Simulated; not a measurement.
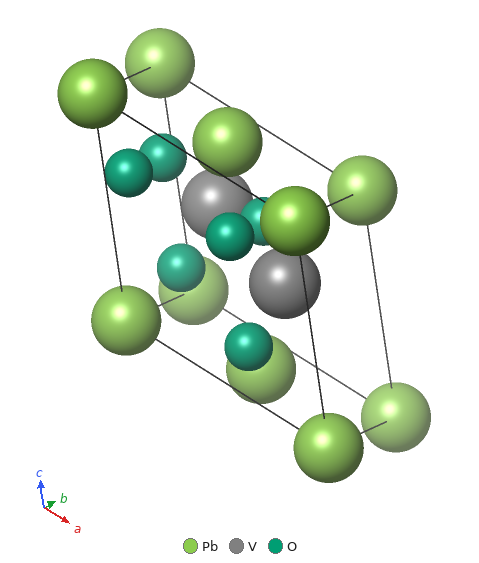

View slightly off an axis, drawn as a spheres-only model. The edges of the cell (the run's own, in a reduced setting) are marked.

```xyz
10
Lattice="-3.8572 -3.8572 0.0000 3.8572 -3.8572 0.0000 0.0000 3.8572 4.7598" Properties=species:S:1:pos:R:3 pbc="T T T"
Pb    0.0000    0.0000    0.0000
Pb    0.0000   -3.8572    0.0000
V    -1.9286   -1.9286    2.7007
V     1.9286   -1.9286    2.7007
O    -1.9286   -1.9286    1.0005
O     1.9286   -1.9286    1.0005
O    -1.9286    0.0000    3.2914
O     1.9286    0.0000    3.2914
O     0.0000   -1.9286    3.2914
O     0.0000    1.9286    3.2914
```

The numbers come from DFT, PAW plane waves, r2SCAN, using a plane-wave cutoff of 500 eV, k-points about 0.27 Å⁻¹ apart, Fermi-Dirac smearing of 0.1 eV, collinear spins.

> Which magnetic order comes out?

In the lowest state found: antiferromagnetic (within this cell). Site moments: 1 V +0.7 μB and 1 V −0.7 μB. The net spin moment of the whole cell is 0.0 μB.

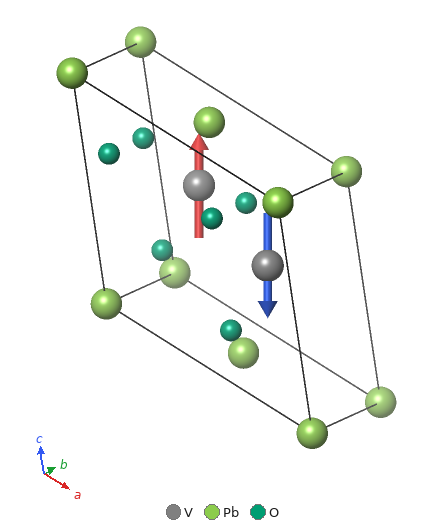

Arrows are the site magnetic moments above 0.25 μB (those induced on non-metal atoms are left out); longer means larger, and red and blue are up and down (without spin-orbit coupling the axis itself is arbitrary).

Where the cell comes from: a measured structure from the Crystallography Open Database, scaled to 104.0 % of the listed volume. No relaxation was applied. The program was used for an electronic-structure calculation on it.

At this level of theory the cell isn't at rest (stretched, at -8 GPa and force components up to 1.9 eV/Å), so its distances can differ from those at equilibrium, the more so the softer the solid, and its magnetic state may change on relaxation.

Cost: the run behind this (10 atoms in its input) took 3.4 min (wall time) on 2 threads (processor not recorded). The program was a development build.
